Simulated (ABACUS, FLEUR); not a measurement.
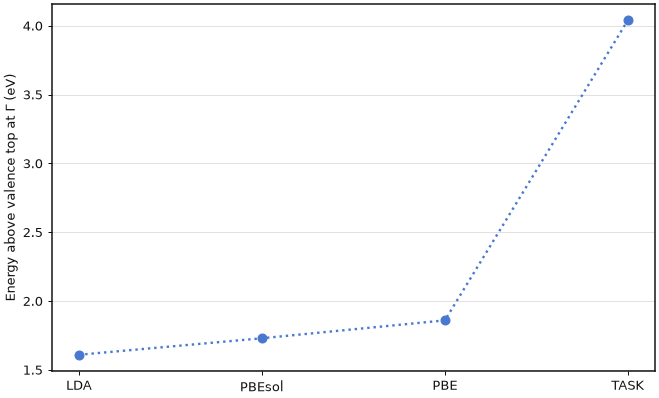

Lowest conduction level at Γ, counted from the valence-band top at Γ, by several methods on one cell of zincblende ZnS, space group F-43m (No. 216), 2 atoms in the primitive cell, volume scaled by a factor 1.06; cubic a = 5.510 Å. All runs are without spin-orbit coupling and carry no moments.

| method | program | Γ (eV) |
| --- | --- | --- |
| LDA | FLEUR | 1.61 |
| PBEsol | FLEUR | 1.73 |
| PBE | FLEUR | 1.86 |
| TASK | ABACUS | 4.04 |

One method is left out: r2SCAN. Predict its row. It was run as: r2SCAN, all-electron, 9×9×9 k mesh, Fermi-Dirac smearing of 0.05 eV (FLEUR MaX-R8.1 (later development tree)).

Answer. A meta-GGA of this kind opens the gap over the LDA and GGA values shown, the highest of which is 1.86 eV (PBE) at Γ. r2SCAN gives 2.42 eV at Γ, which is +0.56 eV from PBE at Γ.

How do the methods rank at Γ?

Answer. From low to high: LDA 1.61, PBEsol 1.73, PBE 1.86, r2SCAN 2.42, TASK 4.04 eV.

Settings. LDA: all-electron, 9×9×9 k mesh, Fermi-Dirac smearing of 0.05 eV (FLEUR). PBEsol: all-electron, 9×9×9 k mesh, Fermi-Dirac smearing of 0.05 eV (FLEUR MaX-R8.1 (later development tree)). PBE: all-electron, 9×9×9 k mesh, Fermi-Dirac smearing of 0.05 eV (FLEUR MaX-R8.1 (later development tree)). TASK: SG15 ONCV 1.2 PBE, 6×6×6 k mesh, 1320 eV cutoff, Fermi-Dirac smearing of 0.05 eV (ABACUS).

These are five of the 8 methods that were run on this cell. The runs come from different programs and meshes, which adds differences of its own. LDA, GGA and most meta-GGA functionals understate gaps. r2SCAN: the meta-GGA is that of a development version, with a GGA for the radial functions and cores and without core tails. TASK: the potentials were made for another functional.

Wall-clock times with 2 atoms in the input: r2SCAN equation of state in FLEUR, 2.2 min on one thread; LDA equation of state in FLEUR, 3.3 min on one thread; PBE equation of state in FLEUR, 3.7 min on one thread; PBEsol equation of state in FLEUR, 3.7 min on one thread. They ran on various Arm Neoverse and Intel Xeon processors. This isn't a like-for-like benchmark. The hosts were shared, so the times are rough.
